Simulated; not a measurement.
**Single-point calculation, with input and output: K$_{3}$As**

System: K$_{3}$As (P6₃/mmc, 8 atoms in the cell).
Method: DFT, PBE, plane waves, PAW, no spin polarisation.

The structure derives from an entry of the Crystallography Open Database. The geometry comes from this level: PBE. It belongs to a series of runs on one base structure; here: volume -6%. Figures and captions count atoms from 1; the log counts them from 0 in places.

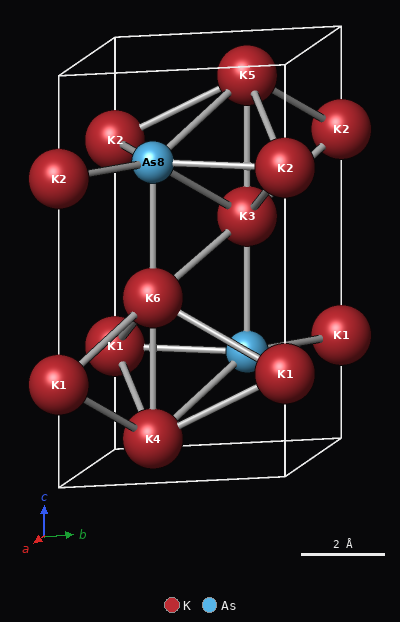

*The structure (ball-and-stick view of the cell of the calculation, seen slightly off an axis; atoms are numbered from 1 in the order of the input). An atom can appear more than once, as a periodic image.*

### Results in brief

| quantity | value |
| --- | --- |
| outcome | converged |
| space group (tolerance 0.01 Å) | P6₃/mmc (194) |
| electrons treated | 84 |
| free energy | −18941.5908 eV |
| Fermi energy | 4.362 eV |
| gap on the k-point mesh | 0.18 eV |
| pressure | 0.96 GPa |
| largest force (length of the vector) | 0.029 eV/Å |
| hardware | 2 threads of Arm Neoverse V2, 24 GiB of memory available, shared host |
| wall time | 5.8 s (CPU time 11 s) |
| peak memory | 0.57 GiB |

### The input
```yaml
crystal:
  lattice:
    - [5.7344366257, 0.0, 0.0]
    - [-2.8672183128, 4.9661677942, 0.0]
    - [0.0, 0.0, 10.1731845739]
  atoms:
    - { symbol: K, position: [0.0, 0.0, 0.25] }
    - { symbol: K, position: [0.0, 0.0, 0.75] }
    - { symbol: K, position: [0.3333333333, 0.6666666667, 0.5790207033] }
    - { symbol: K, position: [0.6666666667, 0.3333333333, 0.0790207033] }
    - { symbol: K, position: [0.3333333333, 0.6666666667, 0.9209792967] }
    - { symbol: K, position: [0.6666666667, 0.3333333333, 0.4209792967] }
    - { symbol: As, position: [0.3333333333, 0.6666666667, 0.25] }
    - { symbol: As, position: [0.6666666667, 0.3333333333, 0.75] }
kpoints:
  mp_grid: { grid: [6, 6, 2] }
hamiltonian:
  xc: pbe
scf:
  occupations: { method: fixed }
  n_extra_bands: 6
output:
  forces: true
  stress: true
  eigenvalues: true
```

Run as:
```bash
dft run input.yaml --threads 2 --pin off --max-ram 3686MiB --backend cpu --events-out ev --progress --plain --runs-dir out
```

### What the program printed
```
scf.n_extra_bands = 6 over 42 filled bands (N_el = 84.0): the run solves 48 bands
Engine: dft, aarch64-unknown-linux-gnu
Pseudopotentials: kind: paw
Pseudopotential: K, paw, valence charge 9, recommended cutoff 420 eV (normal), K.paw
Pseudopotential: As, paw, valence charge 15, recommended cutoff 420 eV (normal), As.paw
Functional definition: PBE
  parameter kappa = 0.804
  parameter beta = 0.06672455060314922
  exchange = pbe_x(kappa = kappa, mu = beta*pi^2/3)
  correlation = pbe_c(beta = beta)
Crystal: 8 atoms, lattice volume = 289.714 Å³
Basis set: ecut = 420 eV, 5721 PW (Γ), exchange–correlation on 80×80×144 points (8 copies of the dense FFT grid, shifted against one another)
Bands: 48, of which v1, the nominal top of the filled ones, is band 42 counted from 1 (41 counted from 0)
Symmetry: 24 space group operations
Space group: P63/mmc (ITA 194), of the structure as read, at distance tolerance 6.6e-5 Å
k-points: 14 of 72
Non-local potential: K, projectors of the file, l = 0: 3, l = 1: 2, l = 2: 2
Non-local potential: As, projectors of the file, l = 0: 2, l = 1: 2, l = 2: 3, l = 3: 1
PAW form: soft (Blöchl's): semilocal exchange-correlation on the pseudo side does not see the compensation charge
PAW one-centre angular grid: K, 110 points (default); XC on 64 Gauss nodes
PAW one-centre angular grid: As, 590 points (default); XC on 64 Gauss nodes
Initial density: superposition of atomic densities (neutral atoms: chi_scale 0, normalization atom), corrected by the library's trained network
Initial wavefunctions: pseudopotential atomic-orbital guess
Functional: x = pbe(κ = 0.804, μ = 0.2195149727645171), c = pbe(β = 0.06672455060314922)
SCF iter   1: F=—  HF=-18941.592798 eV  |F-HF|=—  |Δ(HF+E_count)|=         —  Δρ=7.91e-4  dr2=5.97e-3  ethr=1.77e-3  ⟨swp⟩=5.2  Hψ=2181  notcnv=0  defer=53
preconditioner: auto → Resta (q_TF=auto, 2.220 Å⁻¹)  ε∞=2.4  [insulator: Δε(μ)=0.195 eV  Ē_g=13.344 eV  n_scr=42 (ndim 8)  ℏωp=15.7 eV  f_vac=0.075  ε∞_Penn≈2.4]
SCF iter   2: F=—  HF=-18941.589536 eV  |F-HF|=—  |Δ(HF+E_count)|=   3.26e-3  Δρ=4.73e-4  dr2=1.44e-3  ethr=7.11e-6  ⟨swp⟩=3.0  Hψ=1363  notcnv=0  defer=56
SCF iter   3: F=—  HF=-18941.590173 eV  |F-HF|=—  |Δ(HF+E_count)|=   6.38e-4  Δρ=2.37e-4  dr2=4.76e-4  ethr=1.71e-6  ⟨swp⟩=2.0  Hψ=1264  notcnv=0  defer=56
SCF iter   4: F=—  HF=-18941.590592 eV  |F-HF|=—  |Δ(HF+E_count)|=   4.18e-4  Δρ=7.68e-5  dr2=4.00e-5  ethr=5.66e-7  ⟨swp⟩=2.3  Hψ=1263  notcnv=0  defer=56
SCF iter   5: F=—  HF=-18941.590801 eV  |F-HF|=—  |Δ(HF+E_count)|=   2.09e-4  Δρ=2.20e-5  dr2=3.61e-6  ethr=4.77e-8  ⟨swp⟩=2.2  Hψ=1253  notcnv=0  defer=44
SCF iter   6: F=—  HF=-18941.590804 eV  |F-HF|=—  |Δ(HF+E_count)|=   3.01e-6  Δρ=4.94e-6  dr2=1.59e-7  ethr=4.30e-9  ⟨swp⟩=2.0  Hψ=1236  notcnv=0  defer=45
SCF iter   7: F=-18941.590804 eV  HF=-18941.590804 eV  |F-HF|=2.63e-9  |Δ(HF+E_count)|=   6.19e-8  Δρ=1.91e-6  dr2=1.21e-8  ethr=1.19e-10  ⟨swp⟩=14.1  Hψ=3152  notcnv=0
SCF 1 converged in 7 iterations: F = -18941.590804 eV  dr2 = 1.21e-8
  greatest PAW one-centre occupation: 0.999 electrons in one spin orbital (limit 2), on the As atom at site 7 (counted from 0), in its partial waves of l = 2
```

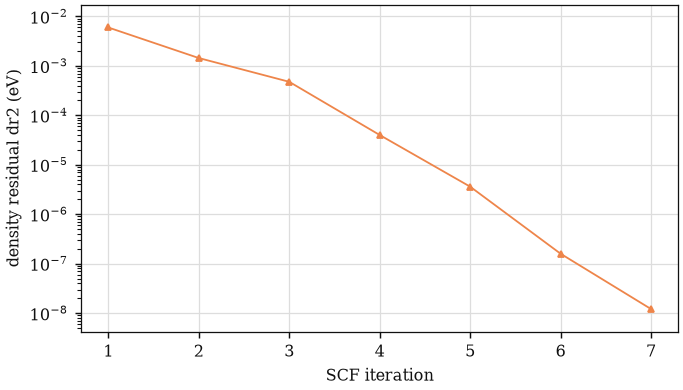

*Convergence of the self-consistent field: density residual dr2 against the SCF iteration.*

The residual falls at every step.

```
SCF converged after 7 iterations
Free energy (F): -18941.590804 eV
Harris-Foulkes:  -18941.590804 eV  (|F-HF|=2.63e-9)
Internal energy: -18941.590804 eV  (E = F + TS)
E sigma→0 (E₀):  -18941.590804 eV
Fermi energy:    4.361927 eV
--- Per-component energies (eV) ---
  E_band       = -1221.088615
  E_kinetic    = 1730.387442
  E_local      = -8166.611693  (includes V_loc(G=0)·N_el)
  E_nonlocal   = -1263.322682
  E_hartree    = 3668.579983
  E_xc         = -969.018983
  E_vxc        = -1147.448654  (∫ρ·V_xc dr)
  E_paw        = -8362.598382  (= ΣΔE_a)
  E_vpaw       = 288.750390  (= ΣTr[D̂ρ^β])
  E_aug_tail   = -0.000004  (compensation charges beyond the density's cutoff)
  E_ewald      = -5579.006486
  E_smearing   = -0.000000  (= −TS)
  E_closure    = -0.000000  (closes the sum)
  Σ components = -18941.590804   (vs F -18941.590804, Δ=0.00e0)
--- Forces (eV/Å), atoms counted from 1 ---
  atom   1  K     -0.00000000    -0.00000000     0.00000000
  atom   2  K      0.00000000     0.00000000     0.00000000
  atom   3  K     -0.00000000    -0.00000000     0.02902660
  atom   4  K      0.00000000     0.00000000     0.02902660
  atom   5  K     -0.00000000     0.00000000    -0.02902660
  atom   6  K      0.00000000     0.00000000    -0.02902660
  atom   7  As     0.00000000     0.00000000     0.00000000
  atom   8  As    -0.00000000     0.00000000     0.00000000
  max |Σ_I F_I| component: 1.73e-17 eV/Å
--- Stress (GPa, compression-positive) ---
        0.984947       0.000000       0.000000
        0.000000       0.984947       0.000000
        0.000000       0.000000       0.897280
  P = ⅓ Tr σ = 0.9557 GPa (9.557 kbar)
--- Band table (eV; the first three rows and the last of 14) ---
  k-point 0: bands = ["-29.0335", "-29.0335", "-29.0286", "-29.0286", "-29.0286", "-29.0286", "-29.0237", "-29.0237", "-29.0237", "-29.0237", "-26.5131", "-26.4845", "-26.4700", "-26.4415", "-26.1159", "-26.1157", "-10.1280", "-10.1280", "-10.1121", "-10.0888", "-10.0769", "-10.0769", "-9.9782", "-9.9782", "-9.9120", "-9.9120", "-9.8547", "-9.8444", "-9.7690", "-9.7151", "-9.5829", "-9.5829", "-9.5682", "-9.5682", "-3.9928", "-3.8737", "3.2376", "4.1304", "4.1304", "4.2680", "4.2685", "4.2685", "4.5431", "6.9049", "7.2656", "7.5742", "7.5742", "8.1999"]
  k-point 1: bands = ["-29.0335", "-29.0335", "-29.0286", "-29.0286", "-29.0286", "-29.0286", "-29.0237", "-29.0237", "-29.0237", "-29.0237", "-26.5031", "-26.5031", "-26.4515", "-26.4515", "-26.1158", "-26.1158", "-10.1072", "-10.1072", "-10.1072", "-10.1072", "-10.0986", "-10.0986", "-9.9406", "-9.9406", "-9.9406", "-9.9406", "-9.8493", "-9.8493", "-9.7448", "-9.7448", "-9.5752", "-9.5752", "-9.5752", "-9.5752", "-3.9305", "-3.9305", "3.4889", "3.4889", "4.1982", "4.1982", "4.1982", "4.1982", "5.8082", "5.8082", "7.7000", "7.7000", "7.8739", "7.8739"]
  k-point 2: bands = ["-29.0335", "-29.0335", "-29.0286", "-29.0286", "-29.0286", "-29.0286", "-29.0237", "-29.0237", "-29.0237", "-29.0237", "-26.5101", "-26.4819", "-26.4722", "-26.4441", "-26.1163", "-26.1160", "-10.1473", "-10.1393", "-10.1239", "-10.0842", "-10.0830", "-10.0765", "-9.9743", "-9.9650", "-9.9495", "-9.9065", "-9.8451", "-9.8270", "-9.7471", "-9.7203", "-9.5822", "-9.5797", "-9.5768", "-9.5657", "-3.9556", "-3.8541", "3.3473", "3.6889", "4.0265", "4.1678", "4.2648", "4.2932", "5.2194", "6.7470", "7.3564", "7.5967", "7.6470", "7.9624"]
  k-point 13: bands = ["-29.0335", "-29.0335", "-29.0286", "-29.0286", "-29.0286", "-29.0286", "-29.0237", "-29.0237", "-29.0237", "-29.0237", "-26.4898", "-26.4898", "-26.4629", "-26.4629", "-26.1174", "-26.1174", "-10.1518", "-10.1518", "-10.1489", "-10.1489", "-10.1140", "-10.1140", "-9.9640", "-9.9640", "-9.9244", "-9.9244", "-9.8029", "-9.8029", "-9.7193", "-9.7193", "-9.5809", "-9.5809", "-9.5696", "-9.5696", "-3.8058", "-3.8058", "3.6343", "3.6343", "3.7040", "3.7040", "4.3265", "4.3265", "6.2426", "6.2426", "6.8541", "6.8541", "8.1672", "8.1672"]
```

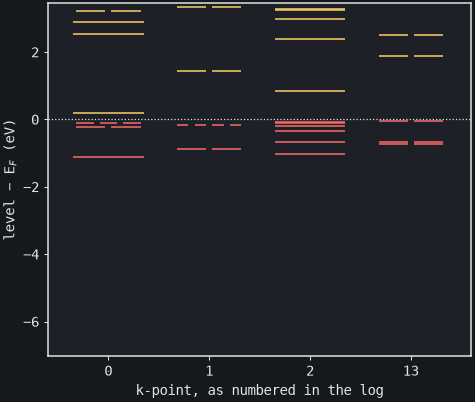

*Kohn–Sham levels near the Fermi level (dotted) at the few k-points that the log prints; levels within 0.02 eV of each other stand side by side.*

Among these points the highest filled and lowest empty levels are 0.22 eV apart; the gap on the full mesh, 0.18 eV, has an edge at a point that isn't printed.
